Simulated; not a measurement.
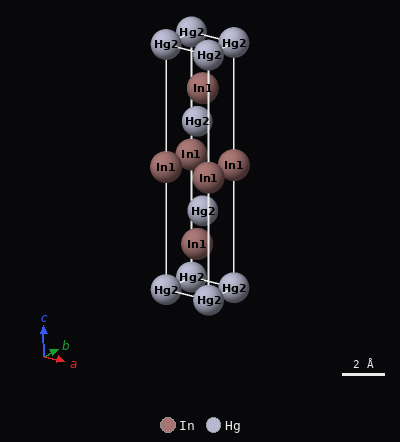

Fig. 1: The structure as given in the input (spheres-only view of the cell 3 times as large as that of the calculation, set on its symmetry axes, seen slightly off an axis; atoms are numbered from 1 in the order of the input).

# Band-structure calculation, with input and output: InHg

InHg (2 atoms in the cell), computed with DFT, PBEsol, PAW with the program's default frozen-core files, scalar-relativistic, no spin polarisation.

The structure derives from a Materials Project entry. Its volume is 0.75 times that of the source entry. It belongs to a series of runs on one base structure; here: volume scaled by 0.75, PAW files. Figures and captions count atoms from 1; the log counts them from 0 in places.

The program's output:
```
Engine: dft, aarch64-unknown-linux-gnu
Pseudopotentials: kind: paw
Pseudopotential: In, paw, valence charge 13, recommended cutoff 420 eV (normal), In.paw
Pseudopotential: Hg, paw, valence charge 20, recommended cutoff 420 eV (normal), Hg.paw
Functional definition: PBEsol
  exchange = pbesol_x
  correlation = pbesol_c
Crystal: 2 atoms, lattice volume = 38.476 Å³
Basis set: ecut = 420 eV, 781 PW (Γ), exchange–correlation on 60×60×60 points (8 copies of the dense FFT grid, shifted against one another)
Bands: 21, of which v1, the nominal top of the filled ones, is band 17 counted from 1 (16 counted from 0)
Symmetry: 12 space group operations
Space group: R-3m (ITA 166), of the structure as read, at distance tolerance 3.4e-5 Å
k-points: 189 of 1728
Non-local potential: In, projectors of the file, l = 0: 2, l = 1: 2, l = 2: 2, l = 3: 2
Non-local potential: Hg, projectors of the file, l = 0: 3, l = 1: 2, l = 2: 2, l = 3: 1
PAW form: soft (Blöchl's): semilocal exchange-correlation on the pseudo side does not see the compensation charge
PAW frozen core: In, regenerated for the run's functional, and the local potential with it (the file was generated under x = pbe(κ = 0.804, μ = 0.2195149727645171), c = pbe(β = 0.06672455060314922))
PAW frozen core: Hg, regenerated for the run's functional, and the local potential with it (the file was generated under x = pbe(κ = 0.804, μ = 0.2195149727645171), c = pbe(β = 0.06672455060314922))
PAW one-centre angular grid: In, 590 points (default); XC on 64 Gauss nodes
PAW one-centre angular grid: Hg, 590 points (default); XC on 64 Gauss nodes
Initial density: superposition of atomic densities (neutral atoms: chi_scale 0, normalization atom), corrected by the library's trained network
Initial wavefunctions: pseudopotential atomic-orbital guess
Functional: x = pbesol(κ = 0.804, μ = 0.12345679012345678), c = pbesol(β = 0.046)
SCF iter   1: F=—  HF=-19192.936775 eV  |F-HF|=—  |Δ(HF+E_count)|=         —  Δρ=4.45e-3  dr2=8.14e-3  ethr=1.77e-3  ⟨swp⟩=6.0  Hψ=17572  notcnv=0
preconditioner: auto → Kerker (q_TF=auto, 2.659 Å⁻¹)  [metal: Δε(μ)=0.036 eV  Ē_g=15.837 eV  σ=0.050 eV  W_gap=0.18  n_scr=14 (ndim 8)  ℏωp=29.9 eV  f_vac=0.000  D(μ)=0.76/eV (n_scr^D=2)]
SCF iter   2: F=—  HF=-19192.934632 eV  |F-HF|=—  |Δ(HF+E_count)|=   2.14e-3  Δρ=1.92e-3  dr2=1.93e-3  ethr=2.47e-5  ⟨swp⟩=2.6  Hψ=7829  notcnv=0  defer=4
SCF iter   3: F=—  HF=-19192.933953 eV  |F-HF|=—  |Δ(HF+E_count)|=   6.79e-4  Δρ=6.06e-4  dr2=2.38e-4  ethr=5.84e-6  ⟨swp⟩=2.4  Hψ=5730  notcnv=0  defer=7
SCF iter   4: F=—  HF=-19192.933872 eV  |F-HF|=—  |Δ(HF+E_count)|=   8.07e-5  Δρ=1.31e-4  dr2=1.22e-5  ethr=7.21e-7  ⟨swp⟩=2.6  Hψ=5716  notcnv=0  defer=7
SCF iter   5: F=—  HF=-19192.933868 eV  |F-HF|=—  |Δ(HF+E_count)|=   3.86e-6  Δρ=4.85e-5  dr2=7.56e-7  ethr=3.70e-8  ⟨swp⟩=2.0  Hψ=5008  notcnv=0  defer=7
SCF iter   6: F=-19192.933868 eV  HF=-19192.933868 eV  |F-HF|=5.61e-8  |Δ(HF+E_count)|=   1.54e-7  Δρ=1.33e-5  dr2=8.00e-8  ethr=3.03e-10  ⟨swp⟩=10.1  Hψ=27242  notcnv=0
SCF 1 converged in 6 iterations: F = -19192.933868 eV  dr2 = 8.00e-8
  greatest PAW one-centre occupation: 1.000 electrons in one spin orbital (limit 2), on the Hg atom at site 1 (counted from 0), in its partial waves of l = 0
```

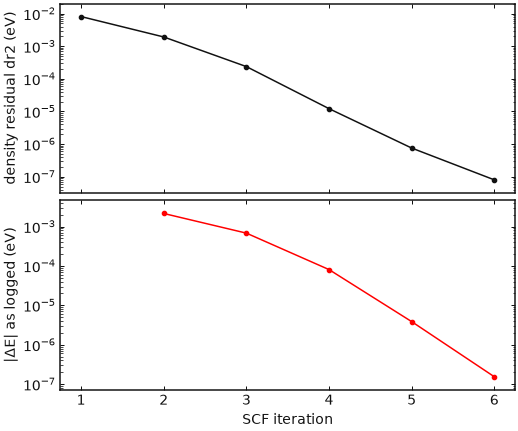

Fig. 2: Convergence of the self-consistent field: density residual dr2 and size of the energy change against the SCF iteration. The residual falls at every step.

```
NSCF: frozen V_eff on 49 k-points
SCF converged after 6 iterations
Free energy (F): -19192.933868 eV
Harris-Foulkes:  -19192.933868 eV  (|F-HF|=5.61e-8)
Internal energy: -19192.927712 eV  (E = F + TS)
E sigma→0 (E₀):  -19192.930790 eV
Entropy (-TS):   -0.006157 eV (-3.078 meV/atom)
Fermi energy:    17.430781 eV
--- Per-component energies (eV) ---
  E_band       = -299.091177
  E_kinetic    = 854.626875
  E_local      = -3263.822421  (includes V_loc(G=0)·N_el)
  E_nonlocal   = 442.062388
  E_hartree    = 1389.971375
  E_xc         = -437.350440
  E_vxc        = -368.077404  (∫ρ·V_xc dr)
  E_paw        = -13882.854525  (= ΣΔE_a)
  E_vpaw       = -743.813195  (= ΣTr[D̂ρ^β])
  E_aug_tail   = 0.000886  (compensation charges beyond the density's cutoff)
  E_ewald      = -4296.126404
  E_core_change = 0.564554  (= ΣΔE_core)
  E_smearing   = -0.006157  (= −TS)
  E_closure    = 0.000000  (closes the sum)
  Σ components = -19192.933868   (vs F -19192.933868, Δ=0.00e0)
--- Forces (eV/Å), atoms counted from 1 ---
  atom   1  In     0.00000000    -0.00000000     0.00000000
  atom   2  Hg     0.00000000     0.00000000     0.00000000
  max |Σ_I F_I| component: 4.93e-32 eV/Å
--- Stress (GPa, compression-positive) ---
       20.070757       0.000000       0.000000
        0.000000      20.070757      -0.000000
       -0.000000      -0.000000      27.252113
  P = ⅓ Tr σ = 22.4645 GPa (224.645 kbar)
--- Band table (eV; the first three rows and the last of 189) ---
  k-point 0: bands = ["-98.6845", "-47.1239", "-47.0316", "-47.0316", "2.2137", "2.2803", "2.2803", "2.4432", "2.4432", "5.6032", "8.8090", "9.3832", "9.3832", "9.7875", "9.7875", "15.7007", "19.0256", "24.9321", "24.9321", "26.7362", "28.1939"]
  k-point 1: bands = ["-98.6845", "-47.1238", "-47.0328", "-47.0319", "2.2303", "2.2786", "2.3010", "2.4338", "2.4486", "5.7542", "8.8499", "9.3475", "9.4337", "9.6842", "9.7522", "15.8610", "19.1750", "23.8632", "24.7778", "26.5707", "27.8730"]
  k-point 2: bands = ["-98.6844", "-47.1235", "-47.0362", "-47.0328", "2.2437", "2.3051", "2.3527", "2.4085", "2.4694", "6.1988", "8.9252", "9.2896", "9.4439", "9.5752", "9.6555", "16.2239", "19.6391", "21.7084", "24.4161", "26.2466", "26.4583"]
  k-point 188: bands = ["-98.6845", "-47.1244", "-47.0316", "-47.0316", "2.3034", "2.3487", "2.3487", "2.5168", "2.5168", "7.8997", "8.4292", "9.1785", "9.1785", "9.5030", "9.5906", "9.5906", "26.7932", "26.7932", "27.1224", "27.1224", "27.4205"]
--- Löwdin populations: 2 sites ---
  site symbol       q [e]
     0     In     13.9160
     1     Hg     18.8921
  spilling = 0.005815 (of n_electrons = 33.000000)
```

File populations.tsv:
```
# site	symbol	l	j	q
# orbitals = lowdin
# n_electrons = 33.000000
# spilling = 0.005815
0	In	0_5S	-	1.408478
0	In	1_5P	-	2.521081
0	In	2_4D	-	9.986463
1	Hg	0_5S	-	1.957748
1	Hg	0_6S	-	1.090810
1	Hg	1_5P	-	5.989576
1	Hg	2_5D	-	9.853957
```

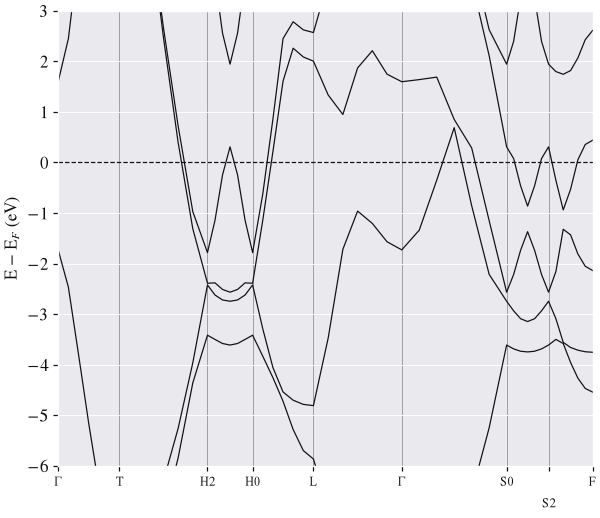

Fig. 3: Band structure along Γ–T–H2–H0–L–Γ–S0–S2–F, with energies from the Fermi level. Bands cross the Fermi level: a metal at this level of theory.

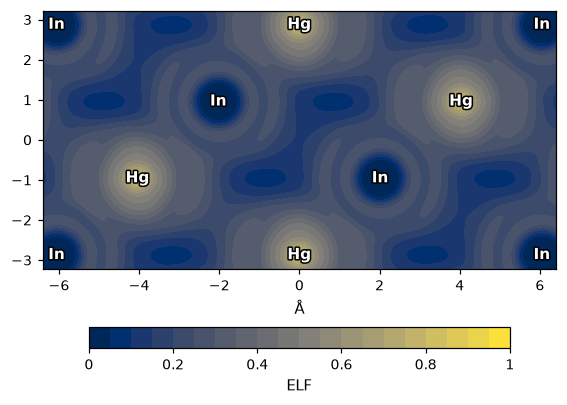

Fig. 4: Electron localisation function on the (110) plane of the conventional cell. Atoms in the plane: In and Hg. In–Hg (2.78 Å): the ELF is about 0.30 at the midpoint; no shared electron pair. The strong features right at Hg lie inside the PAW spheres (semicore, d or f shells) and say nothing about bonding. Core electrons are frozen (PAW), so the fields are smoothed inside the atomic spheres.

This output came from the following input.

Input file:
```yaml
crystal:
  lattice:
    - [1.6588435065, 0.957733745, 4.0363672028]
    - [-1.6588435065, 0.957733745, 4.0363672028]
    - [0.0, -1.9154674901, 4.0363672028]
  atoms:
    - { symbol: In, position: [0.5, 0.5, 0.5] }
    - { symbol: Hg, position: [0.0, 0.0, 0.0] }
kpoints:
  mp_grid: { grid: [12, 12, 12] }
  band_path:
    path:
      - [0.0, 0.0, 0.0]
      - [0.5, 0.5, 0.5]
      - [0.7958000132, 0.2041999868, 0.5]
      - [0.5, -0.2041999868, 0.2041999868]
      - [0.5, 0.0, 0.0]
      - [0.0, 0.0, 0.0]
      - [0.3520999934, -0.3520999934, 0.0]
      - [0.6479000066, 0.0, 0.3520999934]
      - [0.5, 0.0, 0.5]
    npoints: 6
scf:
  occupations: { method: fermi_dirac, width: 0.05 }
hamiltonian:
  xc: pbesol
  pseudopotentials: { kind: paw }
output:
  forces: true
  stress: true
  eigenvalues: true
  populations: true
  write_density: true
  write_potential: true
  elf: true
  volumetric_format: npy
```

Run as:
```bash
dft run input.yaml --threads 1 --pin off --max-ram 2048MiB --backend cpu --events-out ev --progress --plain --runs-dir out
```

Results in brief:

- outcome: converged
- space group (tolerance 0.01 Å): R-3m (166)
- electrons treated: 33
- free energy: −19192.9339 eV
- Fermi energy: 17.431 eV
- pressure: 22.46 GPa
- electronic character: metal
- largest force (length of the vector): under 0.001 eV/Å
- hardware: 1 thread of Arm Neoverse V2, 24 GiB of memory available, shared host
- wall time: 10 s
- peak memory: 0.4 GiB

Notes:

Spin–orbit coupling is left out, which matters for Hg. The cell is under a pressure of 22 GPa at this level, so it is not at its equilibrium volume.
